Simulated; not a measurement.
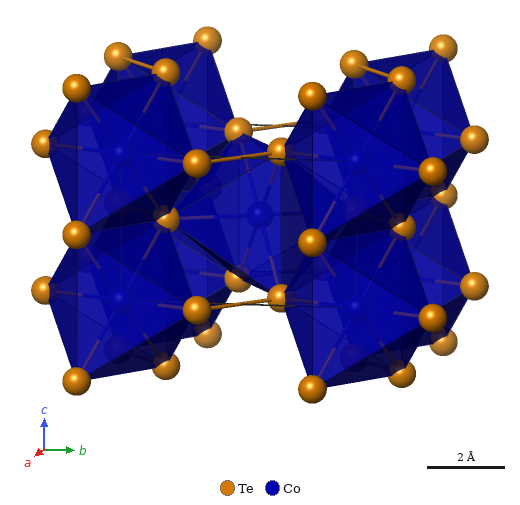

A crystal of CoTe₂ (set up in Pnnm), before the relaxation. The picture is a polyhedral view of the cell of the calculation, seen slightly off an axis.

The run lets cell and atoms move.

Computed with Kohn-Sham DFT of a periodic cell, PBE with D4, built-in PAW.

Input
```yaml
crystal:
  lattice:
    - [5.301, 0.0, 0.0]
    - [0.0, 6.298, 0.0]
    - [0.0, 0.0, 3.882]
  atoms:
    - { symbol: Te, position: [0.72, 0.14, 0.5] }
    - { symbol: Te, position: [0.78, 0.64, 0.0] }
    - { symbol: Te, position: [0.28, 0.86, 0.5] }
    - { symbol: Te, position: [0.22, 0.36, 0.0] }
    - { symbol: Co, position: [0.5, 0.5, 0.5], spin: 2.0 }
    - { symbol: Co, position: [0.0, 0.0, 0.0], spin: 2.0 }
hamiltonian:
  xc: pbe
  pseudopotentials: { kind: paw }
  dispersion: d4
magnetization:
  spin_polarized: true
kpoints:
  mp_grid: { grid: [5, 4, 7] }
scf:
  occupations: { method: fermi_dirac, width: 0.05 }
output:
  forces: true
  stress: true
  write_density: true
  write_potential: true
  elf: true
  volumetric_format: npy
relax:
  f_tol: 0.01
  max_steps: 40
  cell: { stress_tol: 0.05 }
```

Command:
```bash
dft run input.yaml --threads 2 --pin off --max-ram 5632MiB --backend cpu --events-out ev --progress --plain --runs-dir out
```

### Predict the outcome.

The largest moves relative to the cell, 0.042 Å, are those of Te atoms. Co stays in place. The volume changes by −2.0 %, with a 5.301 → 5.282 Å (−0.4 %), b 6.298 → 6.214 Å (−1.3 %), c 3.882 → 3.870 Å (−0.3 %). Among the contacts that change: Co–Te 2.598 → 2.560 Å, Te–Te 2.924 → 2.962 Å. Bond angles that change, for instance: Te–Te–Co 99.9° → 97.4°. The space group stays Pnnm (No. 58). Over 4 accepted moves (5 points after the start) the energy falls by 7.3 meV per atom. The largest force component goes from 0.32 to 0.0023 eV/Å. The pressure goes from −1.63 to −0.02 GPa. The SCF was repeated once at an unchanged geometry on a basis and grid sized afresh for the cell, which shifted the energy by 0.1 meV per atom at most. The program noted that the starting moments weren't kept.

Step by step:

```csv
step,"E − E(0), meV/atom","largest force component, eV/Å","pressure, GPa","volume, Å³/atom",note
0,0.00,0.3190,-1.63,21.601,
1,-0.99,0.3011,0.15,21.186,
2,-7.26,0.0532,-0.08,21.177,
3,-7.40,0.0121,-0.05,21.176,
4,-7.41,0.0023,-0.02,21.171,
5,-7.28,0.0023,-0.02,21.171,"same geometry, new basis"
```

After the run, drawn alike:

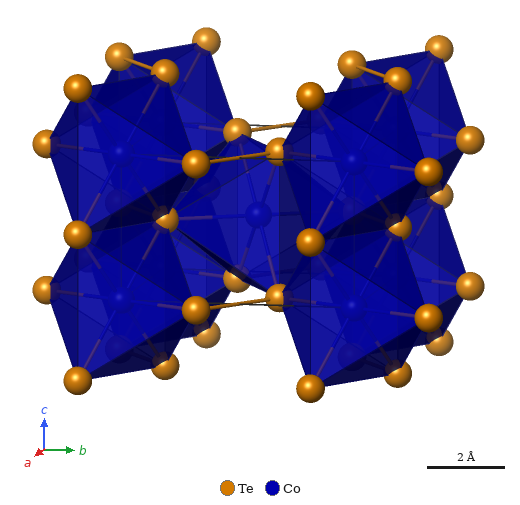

Time and hardware: the PBE+D4 cell relaxation behind this (6 atoms in its input) took 87 s of wall time on 2 threads of Intel Xeon 6975P-C (Granite Rapids), with a peak memory of 0.81 GiB. The host was shared, so the time is rough. The program was a development build.
